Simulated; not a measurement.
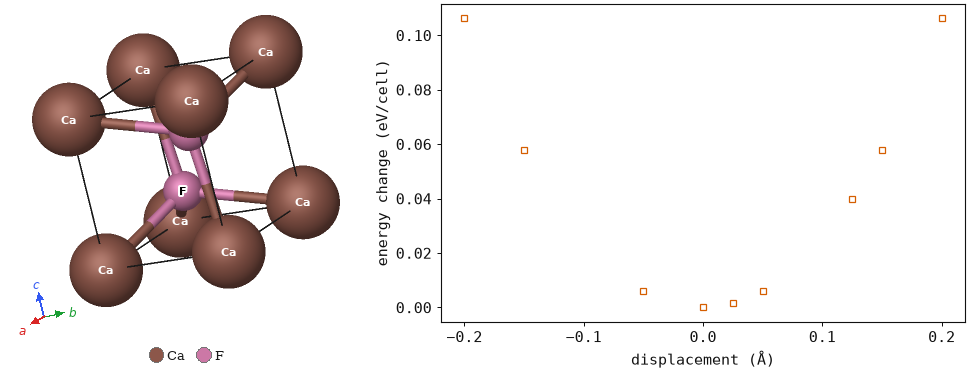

The figure shows the energy change against displacement for CaF₂, space group Fm-3m (No. 225). The cell is drawn beside the plot.

Structure:
```
CELL_PARAMETERS angstrom
0.00000 2.71945 2.71945
2.71945 0.00000 2.71945
2.71945 2.71945 0.00000
ATOMIC_POSITIONS crystal
Ca 0.00000 0.00000 0.00000
F 0.25000 0.25000 0.25000
F 0.75000 0.75000 0.75000
```

Computed with an electronic-structure code: all atoms of one element of a crystal moved along a line, all else fixed, by plane-wave density functional theory with PAW datasets, free energies less that of the undisturbed cell; scalar-relativistic. Level: r2SCAN, no spin polarisation.

wave cutoff 500 eV; k mesh 8×8×8; occupations Gaussian; smearing width 0.05 eV; k shift (0, 0, 0) (mesh steps); start relaxed; moved element Ca; direction (0.5774, −0.5774, −0.5774) (Cartesian unit vector).

The points at displacement −0.15, −0.05, 0.1 and 0.2 follow from computed ones by symmetry.

The points at displacement −0.100 Å, 0.075 Å, 0.100 Å and 0.175 Å are left out of the plot. What values does the calculation give there?

```tsv
displacement (Å)	energy change (eV/cell)
-0.100	0.0251
0.075	0.0140
0.100	0.0251
0.175	0.0800
```

Run times: 9 of the runs behind this (r2SCAN single point; inputs of 3 atoms) took 2.6 to 9.7 s of wall time each (median 7.5 s), on one thread of Arm Neoverse V2. Launch command: `dft run input.yaml --threads 1 --pin off --max-ram 2560MiB --backend cpu --events-out ev --progress --plain --runs-dir out`. The hosts were shared, and the program was a development build.
